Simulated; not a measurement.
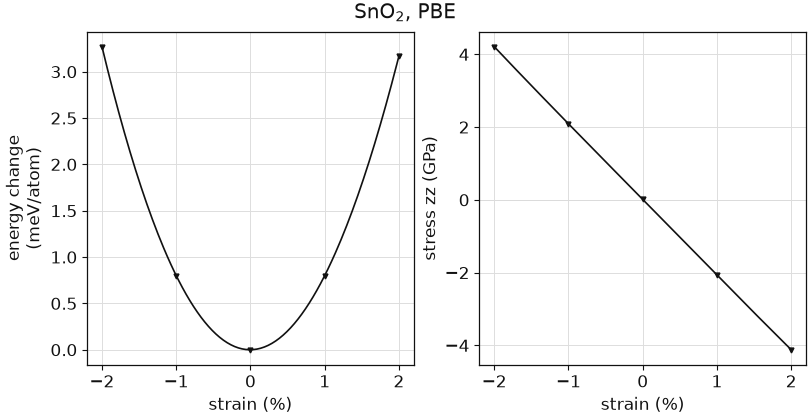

The figure shows the energy change and stress zz against strain for SnO₂, space group Pbcn (No. 60).

Cell as given: a = 4.789 Å, b = 5.824 Å, c = 5.306 Å, α = 90.00°, β = 90.00°, γ = 90.00°; 12 atoms.

Computed with an electronic-structure code: energy, stress and cell of a relaxed crystal along a series of strains, atoms and what the cell freedom names relaxed within the symmetry; stress is positive in compression; plane waves with PAW datasets, Γ-centred k mesh; energies extrapolated to zero smearing. Level: PBE, no spin polarisation.

| setting | value |
| --- | --- |
| wave cutoff | 420 eV |
| k mesh | 6×6×6 |
| occupations | Gaussian |
| smearing width | 0.02 eV |
| strain kind | uniaxial along c |
| cell freedom | lengths a and b free, angles held |

Does the undistorted structure sit at the bottom of the curve?

Answer. Yes: the energy rises on both sides of the starting structure, which is therefore a minimum along this path.

Read off the course of the stress zz.

Answer. It falls from 4.21 GPa at strain −2 % to −4.12 GPa at 2 %, and changes sign near 0 %.

Wall time of the runs with 12 atoms in the input: PBE single point, 20 s; PBE cell relaxation (4 runs), 2.7 to 3 min each. They ran on 2 threads of Intel Xeon at 2.7 GHz. Each time covers all that its run computed. The hosts were shared, so the times are rough. The program was a development build.
